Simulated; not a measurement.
Consider B3HN3 (slab).

```cif
data_structure
_symmetry_space_group_name_H-M 'P 1'
_symmetry_Int_Tables_number 1
_cell_length_a 2.5064
_cell_length_b 2.5064
_cell_length_c 25.6168
_cell_angle_alpha 90.000
_cell_angle_beta 90.000
_cell_angle_gamma 120.000
_cell_volume 139.37
loop_
_atom_site_label
_atom_site_type_symbol
_atom_site_fract_x
_atom_site_fract_y
_atom_site_fract_z
_atom_site_occupancy
B1 B 0.33333 0.66667 0.33181 1
N1 N 0.66667 0.33333 0.33181 1
B2 B 0.66667 0.33333 0.46096 1
N2 N 0.33333 0.66667 0.46096 1
B3 B 0.33333 0.66667 0.59011 1
N3 N 0.66667 0.33333 0.59011 1
H1 H 0.66667 0.33333 0.70027 1
```

Spin-polarised.

These are results of DFT PBE+D3(BJ), scalar-relativistic, plane waves, PAW, not measurements.

### Predict the valence pseudo-density and electron localisation function between the atoms.

B–N (1.45 Å): the density is about 1.8 e/Å³ at the midpoint; the ELF peaks at about 0.95 between the atoms.

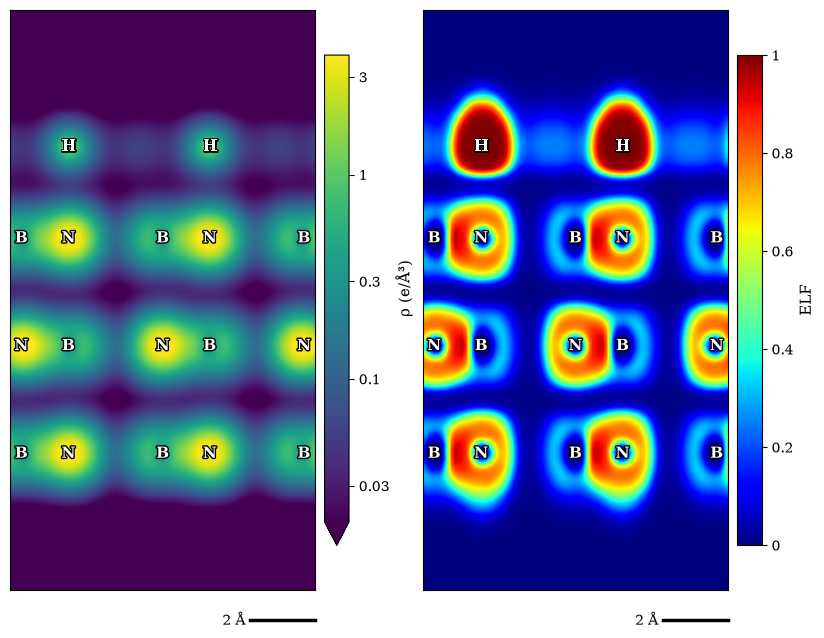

Computed valence pseudo-density and electron localisation function on the (110) plane of the calculation cell, a cut from vacuum to vacuum, in this order. 

The density is the valence pseudo-density of a PAW calculation; it isn't the true density close to the nuclei.

Cost: the PBE+D3(BJ) single point behind this (7 atoms in its input) took 50 s on one thread of Arm Neoverse V1, with a peak memory of 0.38 GiB. Launch command: `dft run input.yaml --threads 1 --pin off --max-ram 2560MiB --backend cpu --events-out ev --progress --plain --runs-dir out`. The host was shared, and the program was a development build.
